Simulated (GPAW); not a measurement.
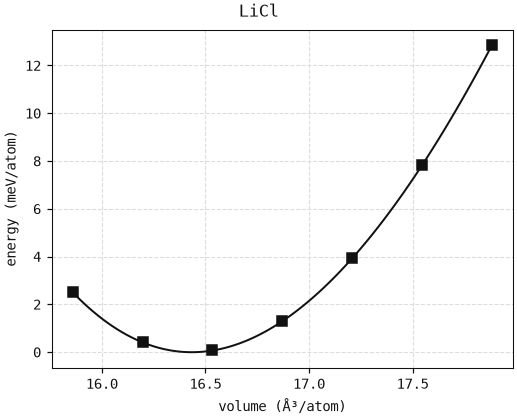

The figure shows the energy against volume for LiCl, space group Fm-3m (No. 225).

Cell as given: a = 3.627 Å, b = 3.627 Å, c = 3.627 Å, α = 60.00°, β = 60.00°, γ = 60.00°; 2 atoms.

Computed with GPAW 26.7.0: PAW DFT in plane waves, on a grid or in atomic orbitals, no spin polarisation; energies at scaled volumes of the given cell, shape and fractions fixed, counted from the fit's minimum, third-order Birch-Murnaghan fit. Level: r2SCAN with D3(BJ).

k mesh 7×7×7; occupations Fermi–Dirac; smearing width 0.05 eV; potentials GPAW PAW data sets (gpaw data 1.2.1); wave cutoff 800 eV; program settings basis pw.

Give the values behind the plot as a table.

```
volume (Å³/atom)  energy (meV/atom)
           15.86               2.51
           16.20               0.41
           16.53               0.07
           16.87               1.30
           17.21               3.93
           17.55               7.82
           17.88              12.85
```

Note: the fit and the printed pressures may not fully agree, or the minimum may lie near the end of the range.

Time and hardware: a run of the r2SCAN+D3(BJ) equation of state behind this (2 atoms in its input) took 3.5 min (wall time) on one thread of Arm Neoverse V2. The host was shared with other jobs.
